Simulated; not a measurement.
```
CELL_PARAMETERS angstrom
3.79895 0.00000 0.00000
0.00000 3.61339 0.00000
0.00000 0.00000 4.27896
ATOMIC_POSITIONS crystal
Ti 0.00000 0.00000 0.04484
Ti 0.00000 0.50000 0.54484
Si 0.50000 0.50000 0.05666
Si 0.50000 0.00000 0.55666
```

Space group Amm2; a structure from a database of computed crystals, not necessarily the ambient phase; computed pressure about −3 GPa in this cell.

These are results of Kohn-Sham DFT of a periodic cell, PBE0, built-in PAW, not measurements.

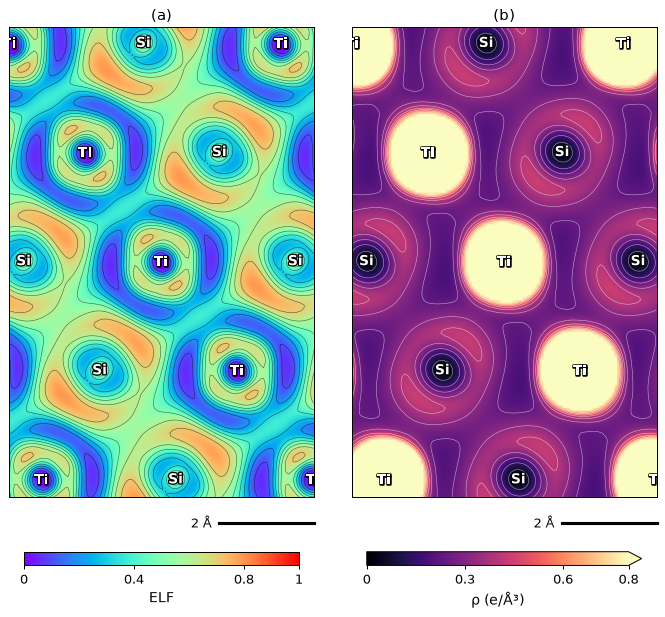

TiSi. (a) ELF; (b) valence charge density (pseudo) on the (111) plane of the conventional cell.

The density is the valence pseudo-density of a PAW calculation; it isn't the true density close to the nuclei.

### What do the fields say about this system?

The section cuts through Ti and Si sites. Ti–Si (2.62 Å): ρ at the midpoint is about 0.3 e/Å³; the ELF peaks at about 0.75 in the valence shell of Si, 0.9 Å from its nucleus, and is about 0.40 at the midpoint. Ti–Ti (2.80 Å): ρ at the midpoint is about 0.26 e/Å³; the ELF is about 0.40 at the midpoint. Ti–Si (2.82 Å): ρ at the midpoint is about 0.23 e/Å³; the ELF peaks at about 0.70 in the valence shell of Si, 1.0 Å from its nucleus, and is about 0.35 at the midpoint. Ti–Si (2.90 Å): ρ at the midpoint is about 0.21 e/Å³; the ELF peaks at about 0.70 in the valence shell of Si, 1.0 Å from its nucleus, and is about 0.35 at the midpoint. Between the atoms the lowest density in this plane is 0.19 e/Å³. The features right at Ti lie inside the PAW spheres, where the map follows smoothed inner orbitals and isn't to be read closely.

Cost: a run of the PBE0 single point behind this (2 atoms in its input) took 61 s of wall time on 2 threads of Intel Xeon at 2.5 GHz (Skylake/Cascade Lake), with a peak memory of 0.95 GiB. Launch command: `dft run input.yaml --threads 2 --pin off --max-ram 5632MiB --backend cpu --events-out ev --progress --plain --runs-dir out`. The host was shared, and the program was a development build.
